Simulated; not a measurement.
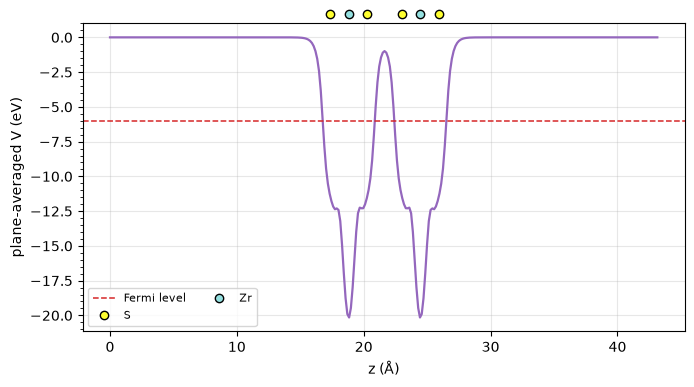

Figure. ZrS$_{2}$ (slab). Plane average of the electrostatic potential energy of an electron across the slab. Circles mark the heights of the atoms.

Theory: DFT LDA, scalar-relativistic, plane waves, PAW.

Core electrons are frozen (PAW), and the valence fields are smoothed inside the atomic spheres.

```cif
data_structure
_symmetry_space_group_name_H-M 'P 1'
_symmetry_Int_Tables_number 1
_cell_length_a 3.6011
_cell_length_b 3.6011
_cell_length_c 43.2818
_cell_angle_alpha 90.000
_cell_angle_beta 90.000
_cell_angle_gamma 120.000
_cell_volume 486.07
loop_
_atom_site_label
_atom_site_type_symbol
_atom_site_fract_x
_atom_site_fract_y
_atom_site_fract_z
_atom_site_occupancy
S1 S 0.66667 0.33333 0.40140 1
Zr1 Zr 0.00000 0.00000 0.43473 1
S2 S 0.33333 0.66667 0.46821 1
S3 S 0.66667 0.33333 0.53179 1
Zr2 Zr 0.00000 0.00000 0.56527 1
S4 S 0.33333 0.66667 0.59860 1
```

### How far above the Fermi level of the calculation is the vacuum level?

6.0 eV. The slab has a gap, so where the Fermi level lies in it, or at its edge, is a convention, and this isn't a work function in the metallic sense.

### How thick is the slab, and how wide the vacuum?

The outermost nuclei are 8.5 Å apart, in 6 atomic planes; the rest of the cell's height, 34.7 Å, is vacuum.

The LDA cell relaxation behind this (6 atoms in its input) took 63 s on 2 threads of Intel Xeon Platinum 8259CL (Skylake/Cascade Lake), with a peak memory of 0.77 GiB. Launch command: `dft run input.yaml --threads 2 --pin off --max-ram 5120MiB --backend cpu --events-out ev --progress --plain --runs-dir out`. The host was shared with other jobs. The program was a development build.
